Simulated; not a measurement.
System: AlP, space group P6_3mc (No. 186).

Input of the run:
```
crystal:
  lattice:
    - [3.8436361923, 0.0, 0.0]
    - [-1.9218180962, 3.3286865854, 0.0]
    - [0.0, 0.0, 6.3116119455]
  atoms:
    - { symbol: Al, position: [0.3333333333, 0.6666666667, 0.0001367797] }
    - { symbol: Al, position: [0.6666666667, 0.3333333333, 0.5001367797] }
    - { symbol: P, position: [0.3333333333, 0.6666666667, 0.3748632203] }
    - { symbol: P, position: [0.6666666667, 0.3333333333, 0.8748632203] }
basis:
  ecutwfc: 420
kpoints:
  mp_grid: { grid: [12, 12, 4] }
hamiltonian:
  xc: pbe
scf:
  occupations: { method: fixed }
output:
  forces: true
  stress: true
  eigenvalues: true
  polarization: {}
elastic:
  mode: relaxed_ion
  stencil: two_point
```

Run as:
```bash
dft run input.yaml --threads 1 --pin off --max-ram 3072MiB --backend cpu --events-out ev --progress --plain --runs-dir out
```

How it was computed, with an electronic-structure code: proper piezoelectric stress tensor of an insulator from Berry phases at small strains, Voigt columns xx yy zz yz xz xy, Cartesian axes of the cell vectors; plane waves with PAW datasets, Γ-centred k mesh. Level: PBE, no spin polarisation.

```tsv
setting	value
wave cutoff	420 eV
k mesh	12×12×4
occupations	fixed
pressure	3 GPa
ions	relaxed
strain amplitude	0.002
```

Describe the result: the piezoelectric tensor e in Voigt notation.

The largest component is e33 = 0.189 C/m². Five components exceed 1 % of the largest: e15 = −0.088, e24 = −0.088, e31 = −0.112, e32 = −0.112, e33 = 0.189 C/m².

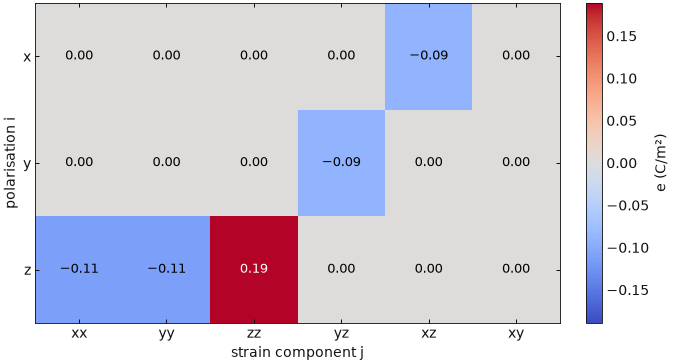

Run time: the PBE elastic-constant run behind this (4 atoms in its input) took 6.1 min of wall time on one thread of Arm Neoverse V1, with a peak memory of 0.56 GiB. The host was shared, so the time is rough. The program was a development build.
